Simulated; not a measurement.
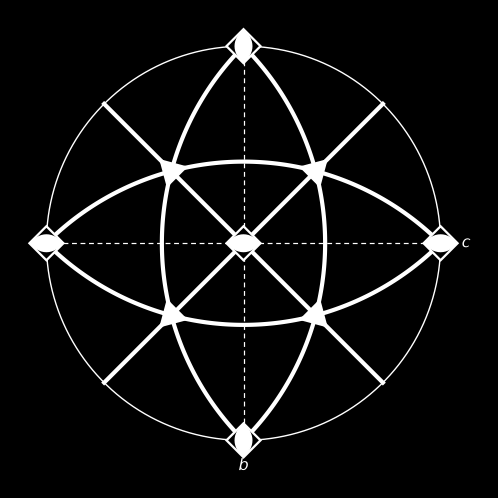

Stereographic projection: heavy lines are mirror planes (a heavy rim: a mirror in the plane of the page); lens, triangle, square and hexagon are 2-, 3-, 4- and 6-fold axes, a lens in an open square is −4, a triangle in an open hexagon −6; thin dashed diameters join the ends of axes that lie in the page; a small open circle marks inversion. The a axis points at the viewer. Computed from the symmetry operations of a computed or model structure of composition Cu2Se.

Which point group is this?

-43m (Td), order 24, cubic system: three −4 axes, four threefold axes, six mirror planes.

Can such a crystal be piezoelectric, pyroelectric or chiral?

It is not centrosymmetric; not polar, but piezoelectricity is allowed; it is not chiral.

Cost: the HSE06 relaxation behind this (3 atoms in its input) took 2.4 min (wall time) on 2 threads of Arm Neoverse V1. The host was shared with other jobs. The program was a development build.
